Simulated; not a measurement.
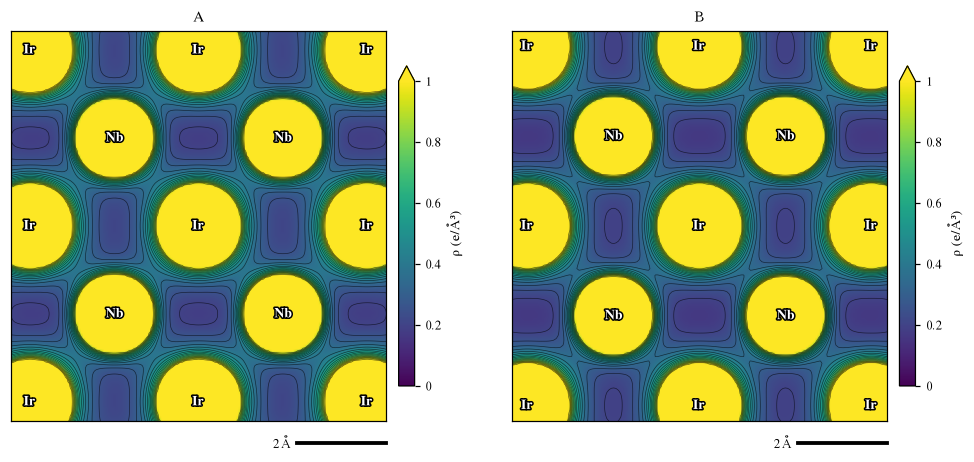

NbIr. The valence pseudo-density of two cells that differ in size, on the (11̄0) plane of each (indices in the axes of the calculation cell), at one length scale and on one colour scale: B has 15.7 Å³ an atom and A 14.7.

These are results of Kohn-Sham DFT of a periodic cell, PBEsol, built-in PAW, not measurements.

In a PAW calculation such maps are meaningful between the atoms, not at the nuclei.

**What changes from the larger cell to the smaller?**

From the larger cell to the smaller, the shortest Nb–Ir contact goes from 2.79 to 2.73 Å, and the density at its midpoint from 0.36 to 0.4 e/Å³; the pressure goes from −2.4 to 17 GPa.

Time and hardware: two timed runs behind this (PBEsol single point; inputs of 2 atoms) took 1.4 s of wall time each, on 2 threads of Arm Neoverse V1. The hosts were shared with other jobs. The program was a development build.
